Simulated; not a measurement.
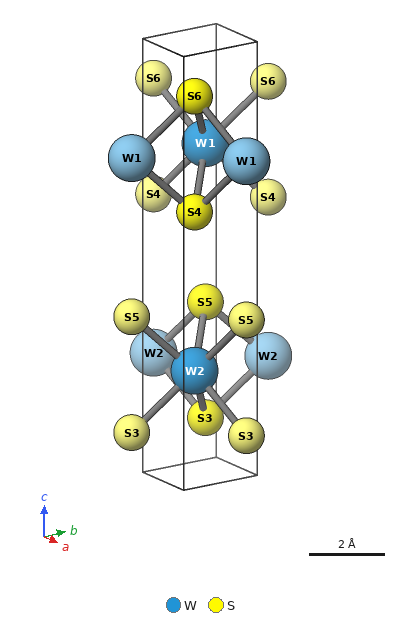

**Figure 1.** The input geometry of run 1 (ball-and-stick view of the cell of the calculation, seen slightly off an axis; neighbours outside the cell are drawn fainter; atoms are numbered from 1 in the order of the input). Near neighbours in the crystal (not all of them lie inside the picture): W has 6 S at 2.39 Å; S has 3 W at 2.39 Å.

**WS$_{2}$: a changed input and its effect**

System: WS$_{2}$ (6 atoms in the cell).
Method of run 1: DFT PBEsol+D3(BJ), scalar-relativistic, plane waves, PAW, no spin polarisation.

The structure derives from a Materials Project entry. Text and figures count atoms from 1; the logs count them from 0 in places.

### The input, run 1
```yaml
crystal:
  lattice:
    - [3.1147089379, 0.0, 0.0]
    - [-1.5573544689, 2.6974170656, 0.0]
    - [0.0, 0.0, 11.7765057451]
  atoms:
    - { symbol: W, position: [0.3333333333, 0.6666666667, 0.7497894669] }
    - { symbol: W, position: [0.6666666667, 0.3333333333, 0.2502105331] }
    - { symbol: S, position: [0.3333333333, 0.6666666667, 0.1167056086] }
    - { symbol: S, position: [0.6666666667, 0.3333333333, 0.6162869922] }
    - { symbol: S, position: [0.3333333333, 0.6666666667, 0.3837130078] }
    - { symbol: S, position: [0.6666666667, 0.3333333333, 0.8832943914] }
basis:
  ecutwfc: 420
kpoints:
  mp_grid: { grid: [12, 12, 4] }
  band_path: { path: [VBM, CBM], npoints: 2 }
hamiltonian:
  xc: pbesol
  dispersion: d3bj
scf:
  occupations: { method: gaussian, width: 0.02 }
output:
  forces: true
  stress: true
  eigenvalues: true
checkpoint:
  read: start.run
  write: ck
  compress: false
  write_wavefunctions: false
  write_every: 100000
```

Command:
```bash
dft run input.yaml --threads 1 --pin off --max-ram 2560MiB --backend cpu --events-out ev --progress --plain --runs-dir out
```

Hardware: 1 thread of Arm Neoverse V1, 24 GiB of memory available, shared host.

### Output, shortened to warnings, some set-up lines, iterations and results (run 1)
```
Basis set: ecut = 420 eV, 1923 PW (Γ), exchange–correlation on 48×48×160 points (8 copies of the dense FFT grid, shifted against one another)
Symmetry: 12 space group operations
k-points: 69 of 576
Initial density: read from a saved state, or passed on in memory by an earlier SCF of this step, an earlier step, the calling program or the single point that the run made first
[...]
SCF iter   1: F=—  HF=-24060.555927 eV  |F-HF|=—  |Δ(HF+E_count)|=         —  Δρ=2.98e-6  dr2=1.19e-8  ethr=2.32e-7  ⟨swp⟩=3.0  Hψ=16203  notcnv=0
SCF iter   2: F=—  HF=-24060.555928 eV  |F-HF|=—  |Δ(HF+E_count)|=   5.16e-7  Δρ=1.84e-6  dr2=3.90e-9  ethr=2.30e-11  ⟨swp⟩=7.1  Hψ=10247  notcnv=0
SCF iter   3: F=-24060.555928 eV  HF=-24060.555928 eV  |F-HF|=5.49e-10  |Δ(HF+E_count)|=   4.17e-9  Δρ=8.54e-7  dr2=1.21e-9  ethr=7.50e-12  ⟨swp⟩=1.8  Hψ=6149  notcnv=0
SCF 1 converged in 3 iterations: F = -24060.555928 eV  dr2 = 1.21e-9
NSCF: frozen V_eff on 34 k-points
NSCF: frozen V_eff on 34 k-points
NSCF: frozen V_eff on 34 k-points
NSCF: frozen V_eff on 10 k-points
NSCF: frozen V_eff on 14 k-points
NSCF: frozen V_eff on 14 k-points
NSCF: frozen V_eff on 11 k-points
NSCF: frozen V_eff on 23 k-points
NSCF: frozen V_eff on 4 k-points
NSCF: frozen V_eff on 10 k-points
NSCF: frozen V_eff on 16 k-points
NSCF: frozen V_eff on 3 k-points
NSCF: frozen V_eff on 3 k-points
SCF converged after 3 iterations
Free energy (F): -24060.555928 eV
Harris-Foulkes:  -24060.555928 eV  (|F-HF|=5.49e-10)
Internal energy: -24060.555928 eV  (E = F + TS)
E sigma→0 (E₀):  -24060.555928 eV
Fermi energy:    13.370052 eV
--- Per-component energies (eV) ---
  E_band       = -314.621061
  E_kinetic    = 1338.578497
  E_local      = -3124.638385  (includes V_loc(G=0)·N_el)
  E_nonlocal   = 120.985292
  E_hartree    = 1229.245378
  E_xc         = -919.643733
  E_vxc        = -832.957967  (∫ρ·V_xc dr)
  E_paw        = -19209.285508  (= ΣΔE_a)
  E_vpaw       = -275.078734  (= ΣTr[D̂ρ^β])
  E_aug_tail   = -0.000131  (compensation charges beyond the density's cutoff)
  E_ewald      = -3493.991451
  E_disp       = -2.497268  (pairwise vdW)
  E_core_change = 0.691382  (= ΣΔE_core)
  E_smearing   = -0.000000  (= −TS)
  E_closure    = 0.000000  (closes the sum)
  Σ components = -24060.555928   (vs F -24060.555928, Δ=0.00e0)
--- Forces (eV/Å), atoms counted from 1 ---
  atom   1  W     -0.00000000     0.00000000     0.00307215
  atom   2  W      0.00000000    -0.00000000    -0.00307215
  atom   3  S      0.00000000     0.00000000    -0.00376331
  atom   4  S      0.00000000    -0.00000000     0.00231664
  atom   5  S     -0.00000000     0.00000000    -0.00231664
  atom   6  S      0.00000000    -0.00000000     0.00376331
  max |Σ_I F_I| component: 1.16e-17 eV/Å
--- Stress (GPa, compression-positive) ---
       -0.000719       0.000000      -0.000000
        0.000000      -0.000719       0.000000
       -0.000000       0.000000      -0.027875
  P = ⅓ Tr σ = -0.0098 GPa (-0.098 kbar)
```

The input of run 2 differs as follows (lines with − go, lines with + come):
```diff
-    - [0.0, 0.0, 11.7765057451]
+    - [0.0, 0.0, 11.6587406876]
-    - { symbol: W, position: [0.3333333333, 0.6666666667, 0.7497894669] }
-    - { symbol: W, position: [0.6666666667, 0.3333333333, 0.2502105331] }
-    - { symbol: S, position: [0.3333333333, 0.6666666667, 0.1167056086] }
-    - { symbol: S, position: [0.6666666667, 0.3333333333, 0.6162869922] }
-    - { symbol: S, position: [0.3333333333, 0.6666666667, 0.3837130078] }
-    - { symbol: S, position: [0.6666666667, 0.3333333333, 0.8832943914] }
+    - { symbol: W, position: [0.3333333333, 0.6666666667, 0.7499367345] }
+    - { symbol: W, position: [0.6666666667, 0.3333333333, 0.2500632655] }
+    - { symbol: S, position: [0.3333333333, 0.6666666667, 0.1153908918] }
+    - { symbol: S, position: [0.6666666667, 0.3333333333, 0.6152619678] }
+    - { symbol: S, position: [0.3333333333, 0.6666666667, 0.3847380322] }
+    - { symbol: S, position: [0.6666666667, 0.3333333333, 0.8846091082] }
```

Predict how the results change.

With the same functional and potentials, run 2 lies 0.5 meV per atom higher. The gap on the mesh goes from 0.66 to 0.60 eV. The pressure goes from −0.01 to 0.47 GPa. The volume per atom goes from 16.49 to 16.33 Å³. The plane waves at Γ go from 1923 to 1863.

### Output, shortened to warnings, some set-up lines, iterations and results (run 2)
```
Basis set: ecut = 420 eV, 1863 PW (Γ), exchange–correlation on 48×48×160 points (8 copies of the dense FFT grid, shifted against one another)
Symmetry: 12 space group operations
k-points: 69 of 576
Initial density: read from a saved state, or passed on in memory by an earlier SCF of this step, an earlier step, the calling program or the single point that the run made first
[...]
SCF iter   1: F=—  HF=-24060.552892 eV  |F-HF|=—  |Δ(HF+E_count)|=         —  Δρ=4.16e-6  dr2=2.95e-8  ethr=2.32e-7  ⟨swp⟩=3.0  Hψ=16222  notcnv=0
SCF iter   2: F=—  HF=-24060.552892 eV  |F-HF|=—  |Δ(HF+E_count)|=   4.77e-7  Δρ=2.96e-6  dr2=1.49e-8  ethr=5.68e-11  ⟨swp⟩=7.1  Hψ=10182  notcnv=0
SCF iter   3: F=-24060.552892 eV  HF=-24060.552892 eV  |F-HF|=4.33e-10  |Δ(HF+E_count)|=   1.06e-8  Δρ=8.57e-7  dr2=1.03e-9  ethr=2.87e-11  ⟨swp⟩=2.0  Hψ=7307  notcnv=0
SCF 1 converged in 3 iterations: F = -24060.552892 eV  dr2 = 1.03e-9
NSCF: frozen V_eff on 34 k-points
NSCF: frozen V_eff on 34 k-points
NSCF: frozen V_eff on 34 k-points
NSCF: frozen V_eff on 9 k-points
NSCF: frozen V_eff on 14 k-points
NSCF: frozen V_eff on 14 k-points
NSCF: frozen V_eff on 11 k-points
NSCF: frozen V_eff on 23 k-points
NSCF: frozen V_eff on 4 k-points
NSCF: frozen V_eff on 10 k-points
NSCF: frozen V_eff on 16 k-points
NSCF: frozen V_eff on 3 k-points
NSCF: frozen V_eff on 3 k-points
SCF converged after 3 iterations
Free energy (F): -24060.552892 eV
Harris-Foulkes:  -24060.552892 eV  (|F-HF|=4.33e-10)
Internal energy: -24060.552892 eV  (E = F + TS)
E sigma→0 (E₀):  -24060.552892 eV
Fermi energy:    13.577883 eV
--- Per-component energies (eV) ---
  E_band       = -305.411505
  E_kinetic    = 1339.152195
  E_local      = -3053.391049  (includes V_loc(G=0)·N_el)
  E_nonlocal   = 121.039984
  E_hartree    = 1198.097460
  E_xc         = -919.898997
  E_vxc        = -833.297786  (∫ρ·V_xc dr)
  E_paw        = -19209.314108  (= ΣΔE_a)
  E_vpaw       = -275.108026  (= ΣTr[D̂ρ^β])
  E_aug_tail   = -0.000132  (compensation charges beyond the density's cutoff)
  E_ewald      = -3534.404897
  E_disp       = -2.524729  (pairwise vdW)
  E_core_change = 0.691382  (= ΣΔE_core)
  E_smearing   = -0.000000  (= −TS)
  E_closure    = 0.000000  (closes the sum)
  Σ components = -24060.552892   (vs F -24060.552892, Δ=0.00e0)
--- Forces (eV/Å), atoms counted from 1 ---
  atom   1  W     -0.00000000    -0.00000000     0.00045950
  atom   2  W      0.00000000     0.00000000    -0.00045950
  atom   3  S     -0.00000000    -0.00000000    -0.00117760
  atom   4  S      0.00000000     0.00000000     0.00169544
  atom   5  S     -0.00000000    -0.00000000    -0.00169544
  atom   6  S      0.00000000     0.00000000     0.00117760
  max |Σ_I F_I| component: 1.16e-17 eV/Å
--- Stress (GPa, compression-positive) ---
        0.175500      -0.000000       0.000000
       -0.000000       0.175500      -0.000000
        0.000000      -0.000000       1.053386
  P = ⅓ Tr σ = 0.4681 GPa (4.681 kbar)
```

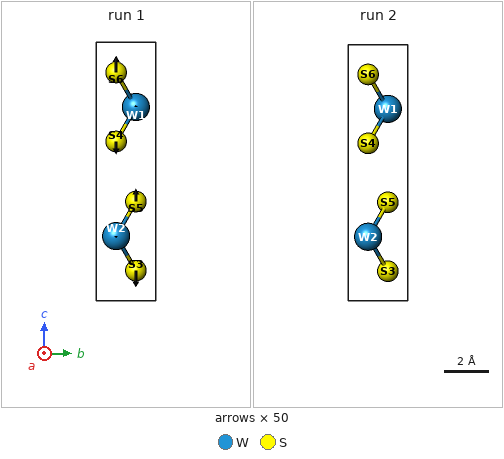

**Figure 2.** The two input geometries at one scale (ball-and-stick view of the cell of the calculation, along the a axis). The black arrows on the first give the shifts of the atoms relative to the cell, with their mean removed, magnified 50 times. The largest moves relative to the cell, 0.015 Å, are those of S3 and S6. By element the largest moves are S 0.015 Å, W 0.002 Å. (The mean shift of all atoms is removed.) The drawn cell changes as follows: a = b stay at 3.115 Å, c 11.777 → 11.659 Å (−1.0 %); the volume changes by −1.0 %.

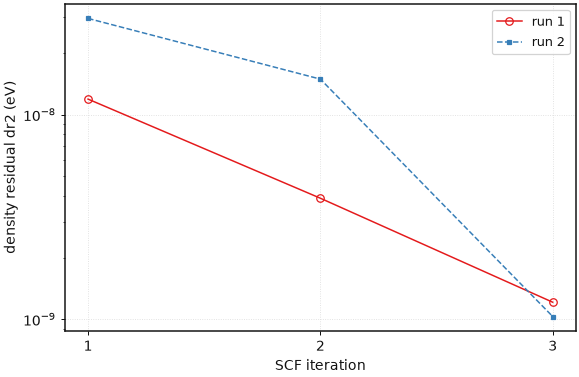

**Figure 3.** Convergence of the two runs: density residual dr2 against the SCF iteration. Run 1 takes 3 iterations in all, and run 2 takes 3.

### The two runs side by side

| quantity | run 1 | run 2 |
| --- | --- | --- |
| outcome | converged | converged |
| free energy per atom (eV) | −4010.0927 | −4010.0921 |
| gap on the mesh (eV) | 0.66 | 0.60 |
| pressure (GPa) | −0.01 | 0.47 |
| volume per atom (Å³) | 16.49 | 16.33 |
| largest force (eV/Å) | 0.004 | 0.002 |
| irreducible k-points | 69 | 69 |
| plane waves at Γ | 1923 | 1863 |
| wall time (shared host) | 25 s | 25 s |

For both runs: Spin–orbit coupling is left out, which matters for W.
